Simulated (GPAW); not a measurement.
# NbW (Cmmm) in GPAW: convergence with density grid spacing (A)

Aim: find how far density grid spacing (A) must go before the results for NbW settle, at PBE. This setting moves, with any that are tied to it; all else stays.

Program: GPAW 26.7.0. These are calculated values, not measurements. Logs are shortened: lines on timing, memory, paths and dates and some standing lists are left out, and cuts for length are marked. The log counts tension as positive stress, the text compression.

**1. The crystal as given**

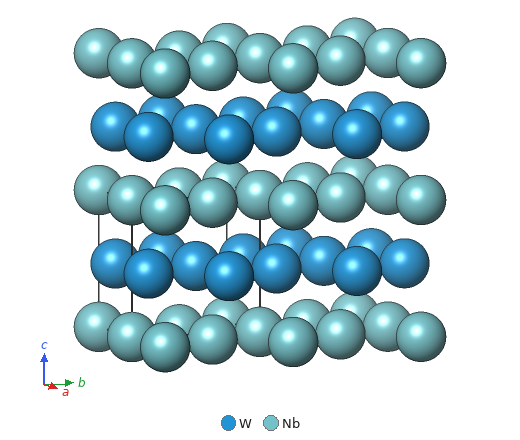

The structure, seen slightly off an axis (tungsten blue, niobium teal).

The cell comes from a database or a generator and needn't be the stable form of this composition.

**2. With density grid spacing (A) 0.24**

Input file run.py:

```python
from ase.dft.bandgap import bandgap
from ase.io import read, write
from ase.units import GPa
from gpaw import GPAW, PW

atoms = read('POSCAR')

calc = GPAW(mode=PW(600),
            h=0.24,
            xc='PBE',
            kpts={'size': (8, 8, 5), 'gamma': True},
            occupations={'name': 'fermi-dirac', 'width': 0.05},
            nbands=26,
            convergence={'density': 1e-05, 'energy': 1e-05},
            maxiter=100,
            txt='gpaw.txt')
atoms.calc = calc
energy = atoms.get_potential_energy()
forces = atoms.get_forces()
stress = atoms.get_stress()
calc.write('gs.gpw')
write('result.traj', atoms)
print(f'Energy: {energy:.6f} eV')
print('Forces (eV/A):')
print(forces.round(4))
print('Stress (GPa):', (stress / GPa).round(3))
print('Fermi level:', round(calc.get_fermi_level(), 4), 'eV')
print(f'Gap: {bandgap(calc)[0]:.4f} eV, direct: {bandgap(calc, direct=True)[0]:.4f} eV')
```

Input file POSCAR:

```
NbW
1.0
    1.6174292500     -2.2736268592      0.0000000000
    1.6174292500      2.2736268592      0.0000000000
    0.0000000000      0.0000000000      4.5984946638
W Nb
1 1
Direct
    0.5000000000      0.5000000000      0.5000000000
    0.0000000000      0.0000000000      0.0000000000
```

Potentials or basis: GPAW PAW data sets (gpaw-data 1.2.1), pw.

Launch:

```bash
$ OMP_NUM_THREADS=1 python run.py
```

Wall time 21 s (1 thread of Arm Neoverse V1, shared host); peak memory 0.17 GiB.

Results:

```yaml
Free_energy: -22.0383 eV
Pressure: 0.4 GPa
Band_gap_on_the_k_mesh: none (metal or under the smearing width)
```

**3. With density grid spacing (A) 0.2**

run.py, as its differences from that of step 2:

```diff
@@ -8,3 +8,3 @@
 calc = GPAW(mode=PW(600),
-            h=0.24,
+            h=0.2,
             xc='PBE',
```

POSCAR is that of step 2.

Potentials or basis: GPAW PAW data sets (gpaw-data 1.2.1), pw.

Launch:

```bash
$ OMP_NUM_THREADS=1 python run.py
```

Wall time 26 s (1 thread of Arm Neoverse V1, shared host); peak memory 0.17 GiB.

What came out:

- Free energy: -22.0385 eV
- Pressure: 0.4 GPa
- Band gap on the k mesh: none (metal or under the smearing width)

**4. With density grid spacing (A) 0.17**

run.py, as its differences from that of step 3:

```diff
@@ -8,3 +8,3 @@
 calc = GPAW(mode=PW(600),
-            h=0.2,
+            h=0.17,
             xc='PBE',
```

POSCAR is that of step 3.

Launch:

```bash
$ OMP_NUM_THREADS=1 python run.py
```

Wall time 41 s (1 thread of Arm Neoverse V1, shared host); peak memory 0.18 GiB.

Results:

- Free energy: -22.0388 eV
- Pressure: 0.4 GPa
- Band gap on the k mesh: none (metal or under the smearing width)

**5. With density grid spacing (A) 0.15**

run.py, as its differences from that of step 4:

```diff
@@ -8,3 +8,3 @@
 calc = GPAW(mode=PW(600),
-            h=0.17,
+            h=0.15,
             xc='PBE',
```

POSCAR is that of step 4.

Launch:

```bash
$ OMP_NUM_THREADS=1 python run.py
```

It took 36 s on 1 thread of Arm Neoverse V1, shared host; peak memory 0.19 GiB.

Results (log left out):

```yaml
Free_energy: -22.0389 eV
Pressure: 0.4 GPa
Band_gap_on_the_k_mesh: none (metal or under the smearing width)
```

**6. With density grid spacing (A) 0.13**

run.py, as its differences from that of step 5:

```diff
@@ -8,3 +8,3 @@
 calc = GPAW(mode=PW(600),
-            h=0.15,
+            h=0.13,
             xc='PBE',
```

POSCAR is that of step 5.

Potentials or basis: GPAW PAW data sets (gpaw-data 1.2.1), pw.

Launch:

```bash
$ OMP_NUM_THREADS=1 python run.py
```

Run time: 67 s. Hardware: 1 thread of Arm Neoverse V1, shared host; peak memory 0.22 GiB.

It converged, with:

```yaml
Free_energy: -22.0389 eV
Pressure: 0.4 GPa
Band_gap_on_the_k_mesh: none (metal or under the smearing width)
```

**7. With density grid spacing (A) 0.11**

run.py, as its differences from that of step 6:

```diff
@@ -8,3 +8,3 @@
 calc = GPAW(mode=PW(600),
-            h=0.13,
+            h=0.11,
             xc='PBE',
```

POSCAR is that of step 6.

Launch:

```bash
$ OMP_NUM_THREADS=1 python run.py
```

It took 98 s on 1 thread of Arm Neoverse V1, shared host; peak memory 0.25 GiB.

It converged, with:

| Quantity | Value |
| --- | --- |
| Free energy | -22.0390 eV |
| Pressure | 0.4 GPa |
| Band gap on the k mesh | none (metal or under the smearing width) |

**8. With density grid spacing (A) 0.09**

run.py, as its differences from that of step 7:

```diff
@@ -8,3 +8,3 @@
 calc = GPAW(mode=PW(600),
-            h=0.11,
+            h=0.09,
             xc='PBE',
```

POSCAR is that of step 7.

Potentials or basis: GPAW PAW data sets (gpaw-data 1.2.1), pw.

Launch:

```bash
$ OMP_NUM_THREADS=1 python run.py
```

gpaw.txt:

```text
__  _  _
 | _ |_)|_||  |
 |__||  | ||/\| - 26.7.0

Input parameters:
  mode=PW(ecut=600.0),
  convergence={'density': 1e-05, 'energy': 1e-05},
  h=0.09,
  kpts=MonkhorstPack(size=(8, 8, 5), gamma=True),
  maxiter=100,
  nbands=26,
  occupations=Occupations(name='fermi-dirac', width=0.05),
  xc=XC(name='PBE')

Diagonalizing LCAO Hamiltonian
Converting LCAO to pw mode

           W

       Nb

Atoms  # Å, Bohr magnetons
|   | symbol |        x |        y |        z |    initial magnetic moments |
|---|--------|----------|----------|----------|-----------------------------|
| 0 |      W | 1.617429 | 0.000000 | 2.299247 | ( 0.0000,  0.0000,  0.0000) |
| 1 |     Nb | 0.000000 | 0.000000 | 0.000000 | ( 0.0000,  0.0000,  0.0000) |

Unit cell  # Å
| periodic |        x |         y |        z |  lengths |     angles |
|----------|----------|-----------|----------|----------|------------|
|      yes | 1.617429 | -2.273627 | 0.000000 | 2.790243 |  90.000000 |
|      yes | 1.617429 |  2.273627 | 0.000000 | 2.790243 |  90.000000 |
|      yes | 0.000000 |  0.000000 | 4.598495 | 4.598495 | 109.144873 |

Number of symmetries: 8
Symmetry operations  # r_c * U_cc + t_c -> r_c
|   | kind |            matrix            |
|---|------|------------------------------|
| 0 |  E   |  1, 0, 0,  0, 1, 0,  0, 0, 1 |
| 1 |  σ   |  1, 0, 0,  0, 1, 0,  0, 0,-1 |
| 2 |  σ   |  0, 1, 0,  1, 0, 0,  0, 0, 1 |
| 3 |  C2  |  0, 1, 0,  1, 0, 0,  0, 0,-1 |
| 4 |  σ   |  0,-1, 0, -1, 0, 0,  0, 0, 1 |
| 5 |  C2  |  0,-1, 0, -1, 0, 0,  0, 0,-1 |
| 6 |  C2  | -1, 0, 0,  0,-1, 0,  0, 0, 1 |
| 7 |  i   | -1, 0, 0,  0,-1, 0,  0, 0,-1 |

BZ-sampling:
  Number of BZ points: 320
  Number of IBZ points: 63

  Monkhorst-Pack size: [8, 8, 5]
  Monkhorst-Pack shift: [0.0625, 0.0625, 0.0]

K-points  # in reciprocal-cell coordinates
|     |                                coordinates |     weight |
|-----|--------------------------------------------|------------|
|   0 | (  0.00000000,   0.00000000,   0.00000000) | 0.00312500 |
|   1 | (  0.00000000,   0.00000000,   0.20000000) | 0.00625000 |
|   2 | (  0.00000000,   0.00000000,   0.40000000) | 0.00625000 |
|   3 | (  0.12500000,  -0.12500000,   0.00000000) | 0.00625000 |
|   4 | (  0.12500000,  -0.12500000,   0.20000000) | 0.01250000 |
|   5 | (  0.12500000,  -0.12500000,   0.40000000) | 0.01250000 |
|   6 | (  0.12500000,   0.00000000,   0.00000000) | 0.01250000 |
|   7 | (  0.12500000,   0.00000000,   0.20000000) | 0.02500000 |
|   8 | (  0.12500000,   0.00000000,   0.40000000) | 0.02500000 |
|   9 | (  0.12500000,   0.12500000,   0.00000000) | 0.00625000 |
| ... |                                            |            |
|  62 | (  0.50000000,   0.50000000,   0.40000000) | 0.00625000 |

Plane wave coefficients: 1144
Cutoff: 600.0 eV

Spin-components: 1 (collinear spins)
Bands:           26
Projectors:      12
Spin-degeneracy: 2
Datatype:        complex128

Parallelization:
  kpt:    1
  domain: 1
  band:   1

Density:
  Valence electrons: 27.0
  Components: 1
  Grid points: [32 32 54]
  Charge: 0.0  # |e|

Potential:
  Grid points: [32 32 54]

species:
  W:
    name:    Tungsten
    Z:       74.0
    valence: 14
    core:    60
    charge:  0.0  # [|e|]
    compensation charges:
      type: gauss
      rc: 0.40  # [Å]
      lmax: 2
    cutoffs:
      filter: 2.36  # [Å]
      core: 3.02  # [Å]
    projectors
    | kind |    occ | energy [eV] | rcut [Å] |
    |------|--------|-------------|----------|
    |   5s |  2.000 |     -78.830 |    1.344 |
    |   6s |  2.000 |      -5.697 |    1.344 |
    |   5p |  6.000 |     -43.233 |    1.355 |
    |   6p |  0.000 |      -1.367 |    1.355 |
    |   5d |  4.000 |      -4.494 |    1.228 |
    |    d |        |      22.717 |    1.228 |

    Using partial waves for W as LCAO basis

  Nb:
    name:    Niobium
    Z:       41.0
    valence: 13
    core:    28
    charge:  0.0  # [|e|]
    compensation charges:
      type: gauss
      rc: 0.40  # [Å]
      lmax: 2
    cutoffs:
      filter: 2.35  # [Å]
      core: 1.51  # [Å]
    projectors
    | kind |    occ | energy [eV] | rcut [Å] |
    |------|--------|-------------|----------|
    |   4s |  2.000 |     -58.361 |    1.323 |
    |   5s |  1.000 |      -3.980 |    1.323 |
    |   4p |  6.000 |     -34.526 |    1.323 |
    |   5p |  0.000 |      -1.111 |    1.323 |
    |   4d |  4.000 |      -3.041 |    1.244 |
    |    d |        |      24.171 |    1.244 |

    Using partial waves for Nb as LCAO basis

Reference energy: -542677.819444  # eV

eigensolver:
  PPCG
  Converge bands: occupied
  niter=2

density mixing:
  MSR1-Mixer
  Pratt-step length: 0.05
  Maximum mixing coefficient: 0.75
  Old densities: 10
  SVD Regularization: 0.005
  Good broyden scale: 1.0
  Trust region scale: 1.0
  Backstep threshold: 4.0
  History deletion threshold: 6.0
  Fourier metric: weight=20.0, sigma=0.015

occupation numbers:
  Fermi-Dirac:
    width: 0.0500  # eV

poisson solver:
  ecut: 4800.0  # eV

xc functional:
  name: PBE with 2 nearest neighbor stencil

convergence criteria:
- Maximum integral of absolute [dens]ity change: 1e-05 electrons / valence electron
- Maximum [total energy] change in last 3 cyles: 1e-05 eV / valence electron
- Maximum integral of absolute [eigenst]ate change: 4e-08 eV^2 / valence electron
maximum number of iterations: 100

SCF iterations
|iter     | |      energy | eigst |  dens |
|---------|-|-------------|-------|-------|
|iter:   1| |  -23.089325 | -0.02 |       |
|iter:   2| |  -22.797241 | -2.46 | -1.10 |
|iter:   3| |  -22.178949 | -1.83 | -1.15 |
|iter:   4| |  -22.030666 | -2.17 | -1.45 |
|iter:   5| |  -22.033048 | -3.87 | -2.03 |
|iter:   6| |  -22.033733 | -4.29 | -2.25 |
|iter:   7| |  -22.033747 | -6.20 | -3.47 |
|iter:   8| |  -22.033748c| -7.18 | -3.97 |
|iter:   9| |  -22.033748c| -8.18c| -4.96 |
|iter:  10| |  -22.033748c| -8.71c| -5.45c|

Converged in 10 steps
Energy contributions relative to reference atoms: (reference = -542677.819444)

Energy contributions:
  Kinetic:           3.483015
  Coulomb:          -9.959397
  Zero:             -0.066071
  External:          0.000000
  Xc:              -15.486066
  Entropy:          -0.010457
  Spinorbit:         0.000000
  ----------------------------
  Free energy:     -22.038976
  Extrapolated:    -22.033748

dipole moment: (-11.834633, 0.000000, -16.823455)  # |e|*Ang

Fermi level: 12.604
Eigenvalues  # (at kpt = [0.000, 0.000, 0.000])
| band index |      eig [eV] | occ [0-2] |
|------------|---------------|-----------|
|          0 |       -60.710 |     2.000 |
|        ... |               |           |
|          6 |       -17.253 |     2.000 |
|          7 |       -17.031 |     2.000 |
|          8 |         5.018 |     2.000 |
|          9 |         8.148 |     2.000 |
|         10 |        10.223 |     2.000 |
|         11 |        12.456 |     1.900 |
[... 8 lines left out ...]
|         20 |        24.414 |     0.000 |
|         21 |        24.640 |     0.000 |
|        ... |               |           |
|         25 |        35.136 |     0.000 |

No gap
No difference between direct/indirect transitions

Forces  # eV/Ang
|        x |       y |       z |
|----------|---------|---------|
|  0.00000 | 0.00000 | 0.00000 |  # W    0
| -0.00000 | 0.00000 | 0.00000 |  # Nb   1

Stress tensor  # eV/Ang^3
|         x |         y |         z |
|-----------|-----------|-----------|
| -0.002783 |  0.000000 |  0.000000 |
|  0.000000 | -0.001335 |  0.000000 |
|  0.000000 |  0.000000 | -0.002946 |

# Writing to gs.gpw (mode='')
```

Run time: 1.9 min. Hardware: 1 thread of Arm Neoverse V1, shared host; peak memory 0.33 GiB.

Results:

```yaml
Free_energy: -22.0390 eV
Pressure: 0.4 GPa
Band_gap_on_the_k_mesh: none (metal or under the smearing width)
```

**9. Summary**

```tsv
density grid spacing (A)	energy less the tightest run, at zero smearing (meV/atom)	SCF cycles	CPU time (s)	peak memory (GiB)
0.24	0.32	10	21	0.17
0.2	0.22	10	26	0.17
0.17	0.09	10	41	0.18
0.15	0.05	10	36	0.19
0.13	0.02	10	67	0.22
0.11	0.01	10	98	0.25
0.09	0.00	10	120	0.33
```

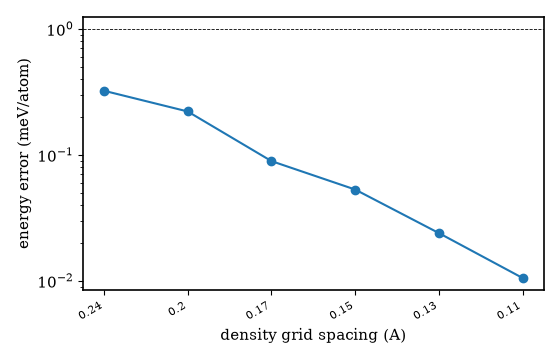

Size of the energy error against the tightest run, which is left out; errors under 0.01 meV/atom are drawn at 0.01, and the dashed line marks 1 meV/atom.

Against the tightest run, the energy stays within 1 meV/atom from 0.24 on. The tightest run that finished is the yardstick and may itself not be fully converged.
